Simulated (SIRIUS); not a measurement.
# Energy of SnS along an even scaling of the cell

System: SnS (Fm-3m, 2 atoms in the cell).
Method: Kohn-Sham DFT of a periodic cell, PBEsol, dojo-sr-pbesol-0.4.1-standard, no spin polarisation (SIRIUS 7.10.0).

The 7 runs differ only in the geometry, by an even scaling of the cell at fixed fractional positions. The structure derives from an entry of the Crystallography Open Database.

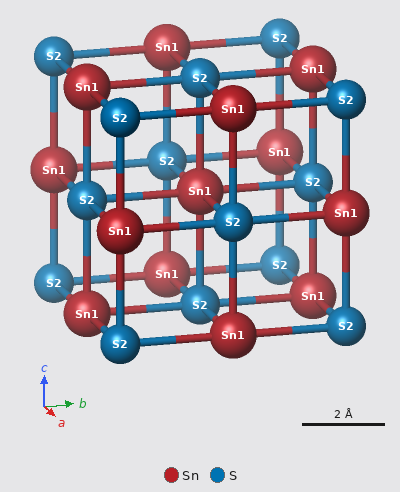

Figure 1. The structure of run 4 (ball-and-stick view of the cell 4 times as large as that of the calculation, set on its symmetry axes, seen slightly off an axis; atoms are numbered from 1 in the order of the input). An atom can appear more than once, as a periodic image.

## Input of run 4
```
{
  "control": {
    "processing_unit": "cpu",
    "verbosity": 2,
    "num_bands_to_print": 17,
    "print_forces": true,
    "print_stress": true
  },
  "parameters": {
    "electronic_structure_method": "pseudopotential",
    "xc_functionals": ["XC_GGA_X_PBE_SOL", "XC_GGA_C_PBE_SOL"],
    "gk_cutoff": 8.5,
    "pw_cutoff": 17.0,
    "ngridk": [8, 8, 8],
    "shiftk": [0, 0, 0],
    "smearing": "fermi_dirac",
    "smearing_width": 0.0018374661,
    "num_bands": 17,
    "num_mag_dims": 0,
    "num_dft_iter": 100,
    "energy_tol": 1e-08,
    "density_tol": 1e-06
  },
  "iterative_solver": {
    "type": "davidson",
    "min_tolerance": 1e-09,
    "tolerance_scale": [0.1, 0.25]
  },
  "mixer": {
    "type": "anderson",
    "beta": 0.7,
    "max_history": 8
  },
  "settings": {
    "tol_ne": 1e-10,
    "pseudo_grid_cutoff": 6.5
  },
  "unit_cell": {
    "lattice_vectors": [
      [0.0, 5.480205761415, 5.480205761415],
      [5.480205761415, 0.0, 5.480205761415],
      [5.480205761415, 5.480205761415, 0.0]
    ],
    "atom_coordinate_units": "lattice",
    "atom_types": ["Sn", "S"],
    "atom_files": {
      "S": "S.json",
      "Sn": "Sn.json"
    },
    "atoms": {
      "Sn": [
        [0.5, 0.5, 0.5]
      ],
      "S": [
        [0.0, 0.0, 0.0]
      ]
    }
  }
}
```

Command:
```bash
upf_to_json S.upf
upf_to_json Sn.upf
OMP_NUM_THREADS=1 sirius.scf --input=sirius.json --output=out.json --task=0
```

Run 5 differs from it as follows:
```diff
-      [0.0, 5.480205761415, 5.480205761415],
-      [5.480205761415, 0.0, 5.480205761415],
-      [5.480205761415, 5.480205761415, 0.0]
+      [0.0, 5.516499572456, 5.516499572456],
+      [5.516499572456, 0.0, 5.516499572456],
+      [5.516499572456, 5.516499572456, 0.0]
```

## Results, with one run withheld

| run | volume per atom (Å³) | free energy per atom, from the lowest run given (meV) | pressure (GPa) | gap on the mesh (eV) |
| --- | --- | --- | --- | --- |
| 1 | 22.926 | 4.21 | 2.07 | 0.73 |
| 2 | 23.413 | 0.07 | 0.66 | 0.71 |
| 3 | 23.901 | 0.00 | −0.61 | 0.68 |
| 4 | 24.389 | 3.60 | −1.75 | 0.66 |
| 5 | 24.877 | ? | ? | ? |
| 6 | 25.365 | 20.37 | −3.71 | 0.53 |
| 7 | 25.852 | 32.93 | −4.54 | 0.44 |

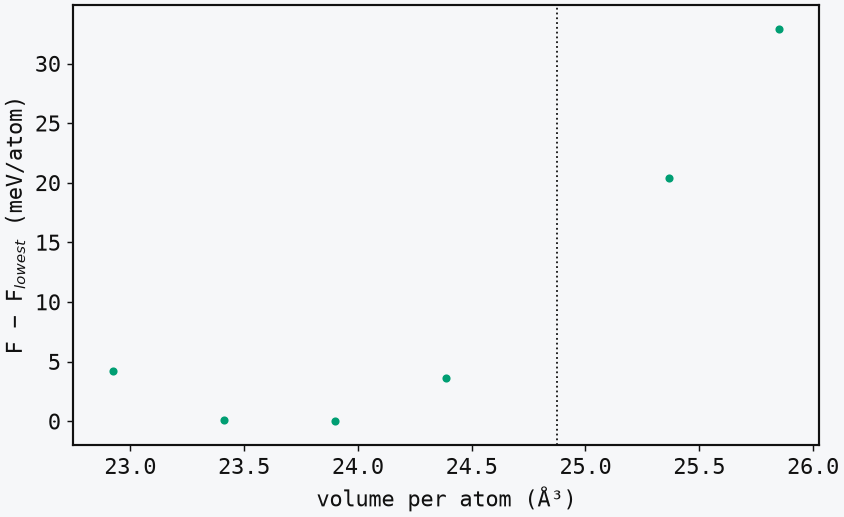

Figure 2. Free energy per atom of the runs given; the dotted line marks run 5.

What should run 5 give?

A cubic polynomial in V^(−2/3) (the Birch–Murnaghan form), fitted to the 6 runs given, misses them by at most 0.01 meV per atom. With x = V^(−2/3) − 0.11929 Å⁻², it reads F = 2.4108 − 2812 x + 6.921e+05 x² + 75557 x³ (meV per atom). At run 5 it gives 10.49 meV per atom, and the run itself gives 10.50. The slope of the fit gives a pressure −dF/dV of −2.77 GPa there, and the run prints −2.78 GPa. The fit has its minimum at 23.664 Å³ per atom, where V d²F/dV² gives 61.3 GPa: the bulk modulus at this level, since symmetry fixes the shape and the positions. The gap on the mesh goes, without turning, from 0.73 eV in run 1 to 0.44 eV in run 7; run 5 has 0.62 eV. These are gaps of this functional on this mesh, which can miss the band edges; they aren't the measured gap.

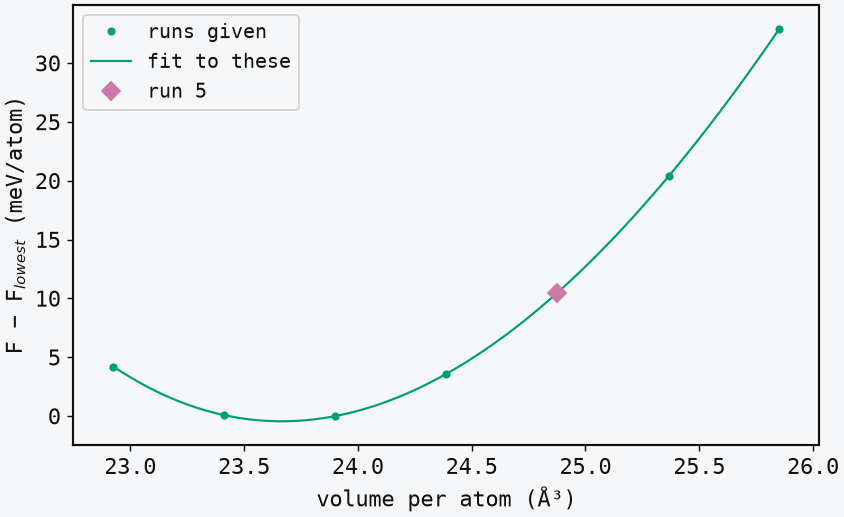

Figure 3. The fit and the withheld run.

## Some lines of the output (run 5)
```
[...]
[find] Free energy (E-TS)             :     -89.67922717 (Ha),    -179.35845434 (Ry)
[find] band gap (eV)                  :       0.61656177
[find] Efermi                         :       0.31746558
[find] Total energy                   :     -89.67922527 (Ha),    -179.35845054 (Ry)
[find] Free energy (E-TS)             :     -89.67922719 (Ha),    -179.35845438 (Ry)
[find] band gap (eV)                  :       0.61655169
[find] Efermi                         :       0.31746757
[find] Total energy                   :     -89.67922527 (Ha),    -179.35845055 (Ry)
[find] band gap (eV)                  :       0.61649916
[find] Efermi                         :       0.31746619
[find] Total energy                   :     -89.67922528 (Ha),    -179.35845055 (Ry)
[find] Free energy (E-TS)             :     -89.67922719 (Ha),    -179.35845439 (Ry)
[find] band gap (eV)                  :       0.61651042
[find] Efermi                         :       0.31746637
```

Run times: 7 timed runs behind this (PBEsol single point; inputs of 2 atoms) needed 43 to 47 s of wall time each (median 45 s), on one thread of Arm Neoverse V1. The hosts were shared with other jobs.
